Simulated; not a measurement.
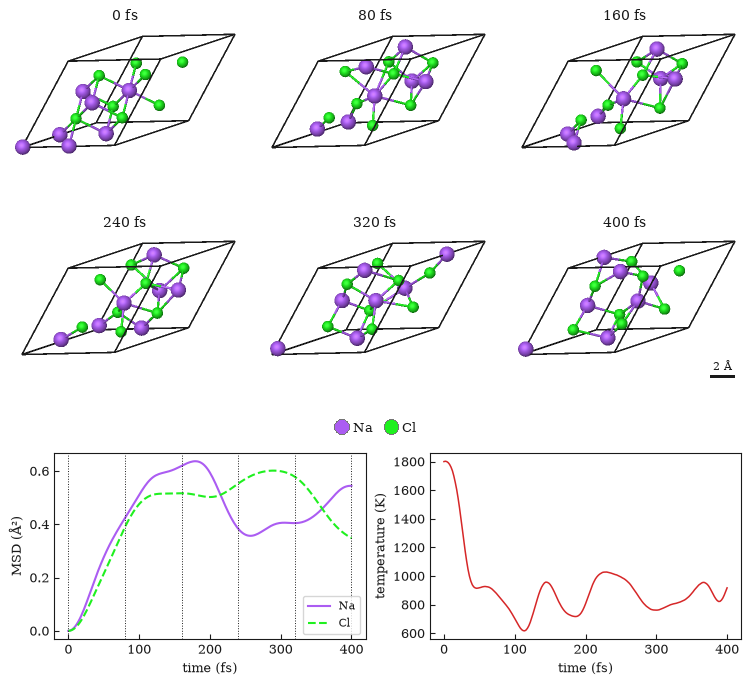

A Born-Oppenheimer molecular dynamics run of NaCl with a Na vacancy (15 atoms in the cell), 400 fs long. Frames and the history of the run. A ball-and-stick model of the reduced simulation cell, seen from a free direction. Atoms that leave the cell re-enter on the other side. Bonds to atoms that aren't drawn are left out. Lengths and directions refer to the drawn axes.

Method: DFT PBE, scalar-relativistic, plane waves, PAW. Run with plane-wave cutoff 420 eV; k-point mesh 2 × 2 × 2; Fermi-Dirac smearing 0.05 eV; low-accuracy preset; constant energy (NVE); velocities drawn for 1800 K; time step 2 fs.

Input file:
```yaml
accuracy: low
crystal:
  lattice:
    - [0.0, 5.903147, 5.903147]
    - [5.903147, 0.0, 5.903147]
    - [5.903147, 5.903147, 0.0]
  atoms:
    - { symbol: Na, position: [0.0, 0.0, 0.0] }
    - { symbol: Cl, position: [0.25, 0.25, 0.25] }
    - { symbol: Cl, position: [0.25, 0.25, 0.75] }
    - { symbol: Na, position: [0.0, 0.5, 0.0] }
    - { symbol: Cl, position: [0.25, 0.75, 0.25] }
    - { symbol: Na, position: [0.0, 0.5, 0.5] }
    - { symbol: Cl, position: [0.25, 0.75, 0.75] }
    - { symbol: Na, position: [0.5, 0.0, 0.0] }
    - { symbol: Cl, position: [0.75, 0.25, 0.25] }
    - { symbol: Na, position: [0.5, 0.0, 0.5] }
    - { symbol: Cl, position: [0.75, 0.25, 0.75] }
    - { symbol: Na, position: [0.5, 0.5, 0.0] }
    - { symbol: Cl, position: [0.75, 0.75, 0.25] }
    - { symbol: Na, position: [0.5, 0.5, 0.5] }
    - { symbol: Cl, position: [0.75, 0.75, 0.75] }
basis:
  ecutwfc: 420.0
kpoints:
  mp_grid: { grid: [2, 2, 2] }
hamiltonian:
  xc: pbe
scf:
  occupations: { method: fermi_dirac, width: 0.05 }
  lower_state_search: "off"
  convergence: { dr2_threshold: 0.1 }
  max_iter: 91
md:
  timestep: 2
  n_steps: 200
  ensemble: nve
  temperature: 1800.0
  initial_velocities: maxwell_boltzmann
  seed: 659252
```

Run as
```bash
dft run input.yaml --threads 2 --pin off --max-ram 5120MiB --backend cpu --events-out ev --progress --plain --runs-dir out
```

> What happens in this trajectory?

Root-mean-square distances from the starting positions over the second half, with the common drift of all atoms taken out: Cl 0.72 Å, Na 0.66 Å. Against the typical shortest distance between atoms in the first frame, about 3.0 Å these are large excursions, but over 400 fs one can't yet tell strong vibration from the start of diffusion. The mean temperature in the second half is 887 K (standard deviation 85 K). The potential energy in the second half lies on average 112 meV per atom above the first frame. The total energy stays between −0.15 and 5.9 meV per atom of its start. A straight-line fit has a slope that amounts to +2.4 meV per atom over 400 fs (2.2 % of the mean kinetic energy), its mean offset in the second half is 2.0 %, and the ripple about the line is 3.1 % of the kinetic energy's fluctuation. That is tolerable for a short run, though not tight (an offset or drift over 2 % of the kinetic energy, or a ripple over 7 %). The self-consistency threshold is loose, so the forces are noisy.

Limits of the set-up: the cell has an odd number of electrons but was run without spin polarisation; the k-point mesh may be coarse for a cell with partly filled bands; the program's low-accuracy preset was used; the periodic images lie only 8.3 Å apart, so the values are limited by the cell's size.

Timing: the PBE dynamics run behind this (15 atoms in its input) took 7.8 min of wall time on 2 threads of Arm Neoverse V2, with a peak memory of 0.9 GiB. The host was shared, and the program was a development build.
